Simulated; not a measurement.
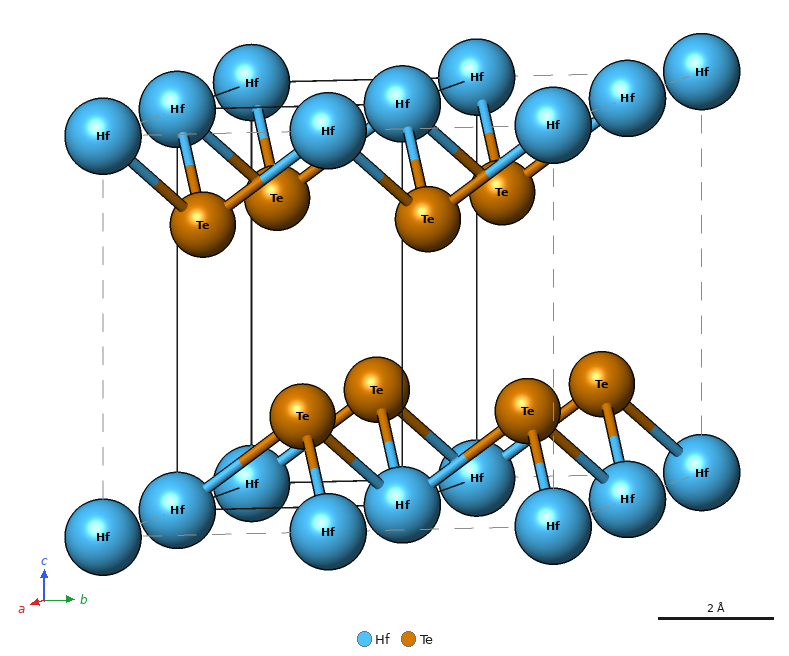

Structure drawing (ball-and-stick), viewed slightly off an axis. A block of 2×2×1 cells is shown, with one conventional unit cell in solid outline.

HfTe2, space group P-3m1 (No. 164), a = 3.99 Å, b = 3.99 Å, c = 7.03 Å, α = 90.00°, β = 90.00°, γ = 120.00°.

All computed values are from DFT PBE+D3(BJ), scalar-relativistic, plane waves, PAW. Settings: plane waves to 420 eV, k-grid 12×12×6, Gaussian smearing of 0.1 eV, no spin polarisation.

Question: Is the electronic structure metallic or gapped?

Answer: No gap: in this calculation bands cross the Fermi level.

Question: Give the pressure and its sign.

Answer: The computed pressure is -1.3 GPa (stretched: it would shrink).

Its origin is a structure listed in the Materials Project. Earlier steps of the study may have refined or changed the cell and positions. A calculation with the program used it as input.

Timing: the PBE+D3(BJ) single point behind this (3 atoms in its input) took 15 s of wall time on one thread of Arm Neoverse V2, with a peak memory of 0.51 GiB. The host was shared, and the program was a development build.
